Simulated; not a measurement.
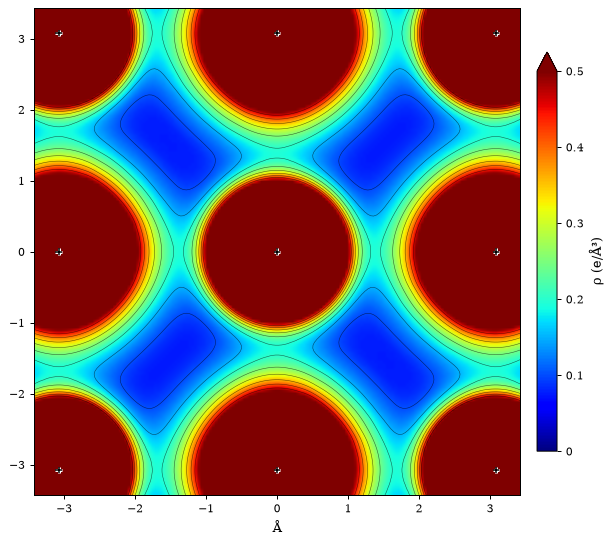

The valence charge density (pseudo) on a plane through atoms (crosses mark nuclei in the plane).

Computed with DFT, PAW plane waves, r2SCAN.

Candidates:
A. YTe, a = 6.16 Å, b = 6.16 Å, c = 6.16 Å, α = 90.00°, β = 90.00°, γ = 90.00°. Space group Fm-3m; computed without spin polarisation.
B. CoMo2S4, a = 12.86 Å, b = 3.32 Å, c = 5.98 Å, α = 90.00°, β = 115.50°, γ = 90.00°. Space group C2/m; not relaxed (largest force 1.1 eV/Å); computed pressure about −9 GPa in this cell; computed without spin polarisation.
C. HBr, a = 5.71 Å, b = 5.71 Å, c = 5.71 Å, α = 90.00°, β = 90.00°, γ = 90.00°. Space group Fm-3m; computed pressure about −8 GPa in this cell.

Which system is this?

Candidate A: YTe on the (100) plane of the conventional cell, which holds Y and Te. Y–Te (3.08 Å): the density is about 0.22 e/Å³ at the midpoint, with its minimum of 0.19 e/Å³ about 1.4 Å from Y.

Timing: 3 timed runs behind this (inputs of 2 to 7 atoms) needed 12 to 70 s of wall time each, on one thread of Intel Xeon 6975P-C (Granite Rapids) or Intel Xeon Platinum 8259CL (Skylake/Cascade Lake). The hosts were shared with other jobs. The program was a development build.
